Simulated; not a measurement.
System: BeTe, space group F-43m (No. 216).

The given structure:
```xyz
2
Lattice="0.0000 2.7700 2.7700 2.7700 0.0000 2.7700 2.7700 2.7700 0.0000" Properties=species:S:1:pos:R:3 pbc="T T T"
Te    4.1550    4.1550    4.1550
Be    0.0000    0.0000    0.0000
```

Calculation: plane-wave DFT, no spin polarisation; energies at scaled volumes of the given cell, shape and fractions fixed, counted from the fit's minimum, third-order Birch-Murnaghan fit. Level: PBEsol with D3(BJ).

k mesh 8×8×8; occupations Fermi–Dirac; smearing width 0.05 eV; potentials built-in PAW; wave cutoff 420 eV; density cutoff 1680 eV.

Predict the energy and pressure against volume. The volume takes the values 19.98, 20.40, 20.83, 21.25, 21.68, 22.10, 22.53 Å³/atom.

A third-order Birch–Murnaghan fit gives V0 = 21.21 Å³/atom, B0 = 64.8 GPa and B′ = 4.0. The energy is 15.90 meV/atom at volume 19.98 Å³/atom and 15.08 meV/atom at 22.53 Å³/atom; the lowest computed point is at volume 21.25 Å³/atom (0.02 meV/atom). The pressure falls from 4.36 GPa at volume 19.98 Å³/atom to −3.48 GPa at 22.53 Å³/atom, and changes sign near 21.21 Å³/atom.

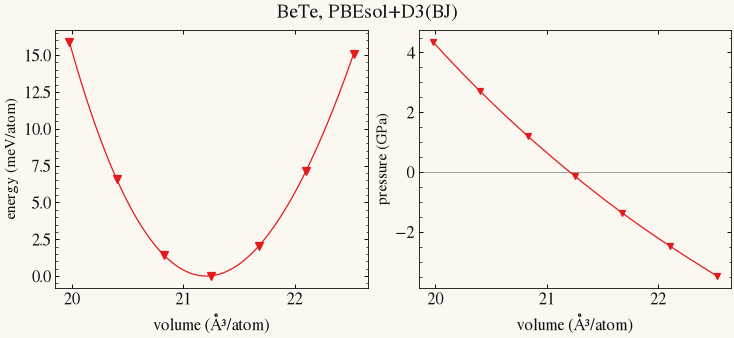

The PBEsol+D3(BJ) equation of state behind this (2 atoms in its input) took 8.8 s (wall time) on 2 threads of Arm Neoverse V1. The host was shared with other jobs. The program was a development build.
